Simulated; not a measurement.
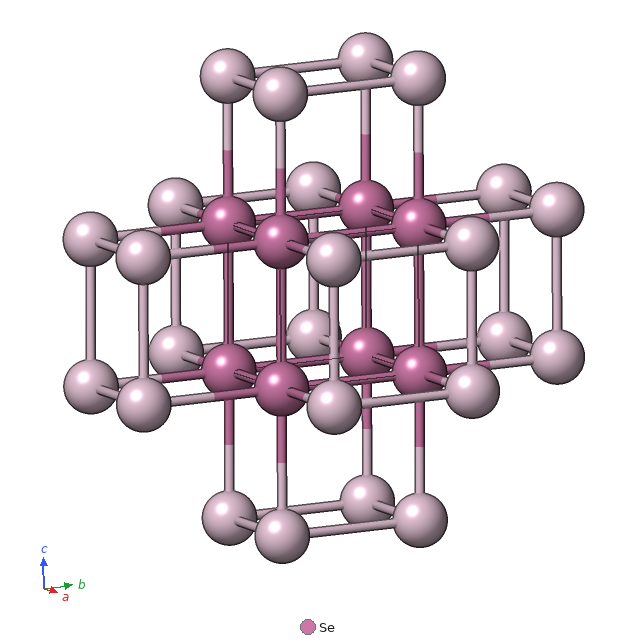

Structure drawing (ball-and-stick), viewed slightly off an axis. The wireframe shows the unit cell. Bonded atoms from the next cells complete the picture, in fainter colours.

The lattice constants are a = 2.90 Å, b = 2.85 Å, c = 2.83 Å, α = 86.59°, β = 90.71°, γ = 91.93°.

> What is the number of atoms per cell?

1 (selenium), counting shared atoms by their share.

> How many neighbours does Se have, and of what kind?

Six Se in an octahedral arrangement at about 2.8 to 2.9 Å.

> How do the bonded atoms link up through the crystal?

The bonds build a three-dimensional framework.

> From which higher-symmetry structure does this one deviate slightly?

Strictly the space group is P-1 (No. 2, within 0.01 Å). It is a distorted form of a primitive cubic structure, space group Pm-3m (No. 221) within 0.45 Å: simple cubic (α-Po type).

It derives from a structure listed in the Materials Project. The cell was then strained or its atoms displaced on purpose. It went into a calculation with the program.

Cost: the PBE single point behind this took 54 s of wall time on one thread (processor not recorded). The command was `dft run input.yaml --threads 1 --pin off --max-ram 1331MiB --backend cpu --events-out ev --progress --plain --runs-dir out`. The program was a development build.
